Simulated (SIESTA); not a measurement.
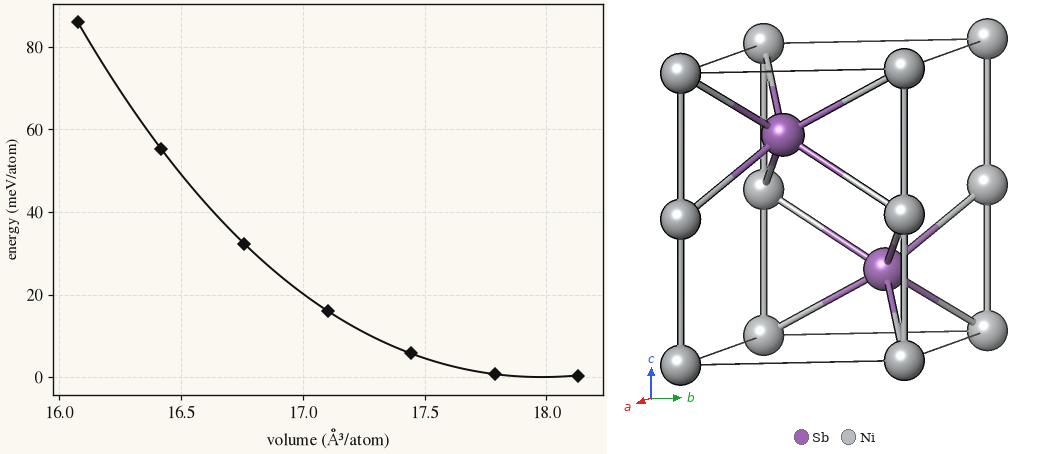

How it was computed, with SIESTA 5.4.2: DFT in numerical atomic orbitals with pseudopotentials, collinear spins; energies at scaled volumes of the given cell, shape and fractions fixed, counted from the fit's minimum, third-order Birch-Murnaghan fit. Level: PBE, collinear spin.

```tsv
setting	value
k mesh	8×8×5
occupations	Fermi–Dirac
smearing width	0.05 eV
potentials	PseudoDojo 0.4 standard, converted to PSML
program settings	basis DZP, mesh cutoff 800 Ry
```

Cell as given: a = 3.928 Å, b = 3.928 Å, c = 5.120 Å, α = 90.00°, β = 90.00°, γ = 120.00°; 4 atoms.

Caption: Energy against volume for NiSb, space group P6_3/mmc (No. 194). The conventional cell is drawn beside the plot.

A third-order Birch–Murnaghan fit gives V0 = 17.98 Å³/atom, B0 = 107 GPa and B′ = 5.5. The energy falls from 86.03 meV/atom at volume 16.08 Å³/atom to 0.37 meV/atom at 18.13 Å³/atom.

Caveats: mulliken charges of long orbitals; short basis over semicore shells; the atomic fractions, and in a volume scan the shape, are frozen while scaling, which makes layered, chain and framework solids too stiff.

The PBE equation of state behind this (4 atoms in its input) needed 30 min of wall time on one thread of Arm Neoverse V1. The host was shared with other jobs, which can slow a run.
